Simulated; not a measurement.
System: TlBr.

```yaml
crystal:
  lattice:
    - [3.69470, 0.00000, 0.00000]
    - [0.00000, 3.69470, 0.00000]
    - [0.00000, 0.00000, 3.69470]
  atoms:
    - { symbol: Tl, position: [0.00000, 0.00000, 0.00000] }
    - { symbol: Br, position: [0.50000, 0.50000, 0.50000] }
```

Space group Pm-3m; computed pressure about 10 GPa in this cell.

Level of theory: Kohn-Sham DFT of a periodic cell, r2SCANh, spin-orbit coupling, built-in PAW.

Q: What can the converged valence pseudo-density and electron localisation function tell about the bonding?

A: Tl–Br (3.20 Å): the density is about 0.14 e/Å³ at the midpoint; the ELF is about 0.15 at the midpoint; no shared electron pair shows on this line.

Q: Metal or insulator at this level of theory?

A: It is gapped, with a Kohn–Sham gap of 0.72 eV on the k-point mesh (the band edges may lie off the mesh, which would make the gap smaller).

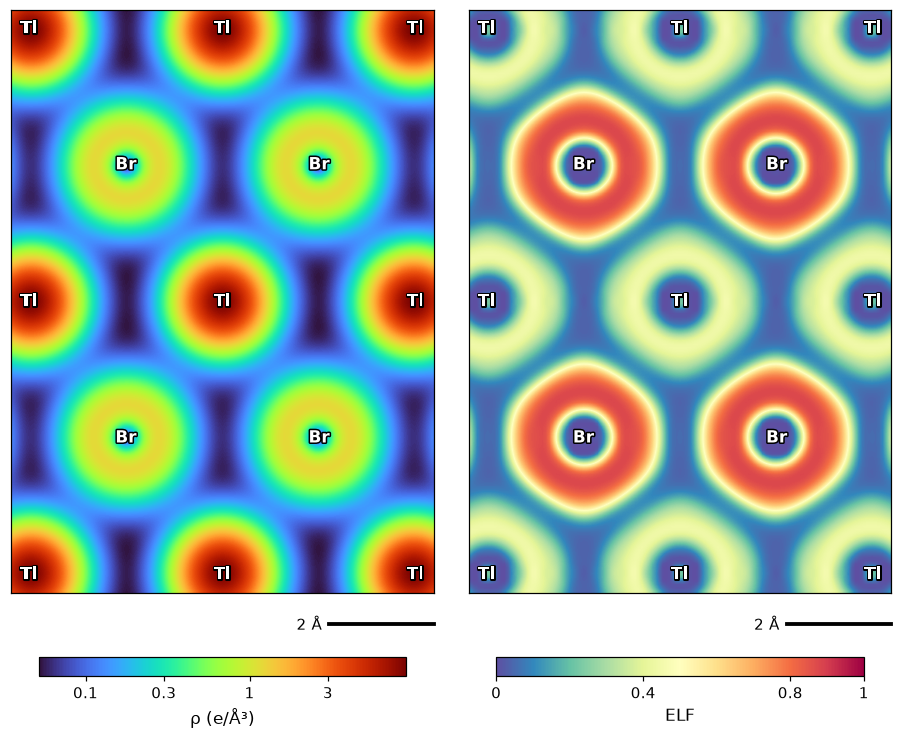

Computed valence pseudo-density and electron localisation function on the (011) plane of the conventional cell, in this order. 

The density is the valence pseudo-density of a PAW calculation; it isn't the true density close to the nuclei.

Timing: the r2SCANh single point with spin-orbit coupling behind this (2 atoms in its input) took 2.7 min of wall time on 2 threads of Intel Xeon at 2.5 GHz (Skylake/Cascade Lake), with a peak memory of 1.5 GiB. The host was shared, and the program was a development build.
